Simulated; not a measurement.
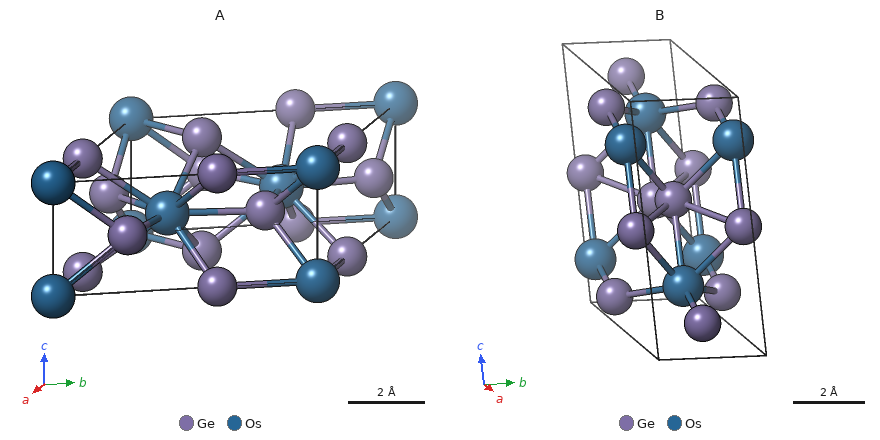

Two structures of Ge₂Os, each relaxed to rest (conventional cells in solid outline, small ones repeated, not to one scale). Method: DFT PBE, scalar-relativistic, plane waves, PAW, without spin polarisation.

What structure does each panel show?

Answer. A: 9 atoms a cell on a primitive hexagonal lattice, P-62m. B: 12 atoms a cell on a base-centred monoclinic lattice, C2/m.

A or B: which is lower in energy?

Answer. B is lower, by 210 meV/atom at this level of theory (energies at zero smearing). Volumes: A 15.6, B 16.1 Å³/atom.

One or both may be structure types tried for this composition rather than known phases.

Run times: of two timed runs behind this (PBE cell relaxation), the shorter took 2.1 min of wall time and the longer 2.2 min, on one thread of Intel Xeon 6975P-C (Granite Rapids). Shared hosts; development build.
